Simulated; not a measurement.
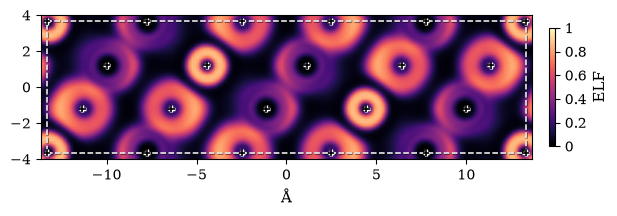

The electron localisation function on a plane through atoms (crosses mark nuclei in the plane).

The calculation used DFT, r2SCAN+rVV10, plane waves, PAW.

Candidates:
A. SrSn₂As₂, a = 4.23 Å, b = 4.23 Å, c = 26.62 Å, α = 90.00°, β = 90.00°, γ = 120.00°. Space group R-3m; started from the measured structure prototype, which need not be the ambient phase.
B. Bi₂Te₃, a = 4.39 Å, b = 4.39 Å, c = 31.35 Å, α = 90.00°, β = 90.00°, γ = 120.00°. Space group R-3m; started from the measured structure prototype, which need not be the ambient phase.
C. CaHI, a = 4.00 Å, b = 4.00 Å, c = 8.76 Å, α = 90.00°, β = 90.00°, γ = 90.00°. Space group P4/nmm; started from the measured structure prototype, which need not be the ambient phase.

> Which system is this?

Candidate A: SrSn₂As₂ on the (110) plane of the conventional cell, which holds Sr, Sn and As. Sn–As (2.79 Å): the ELF is about 0.60 at the midpoint. Sr–As (3.13 Å): the ELF is about 0.20 at the midpoint and 0.10 at its lowest between the atoms (no localised pair shows between them).

Run times: 3 timed runs behind this (r2SCAN+rVV10 relaxation; inputs of 5 to 6 atoms) took 70 s to 1.8 min of wall time each, on 2 threads of AMD EPYC 7R13 (Zen 3). The hosts were shared, and the program was a development build.
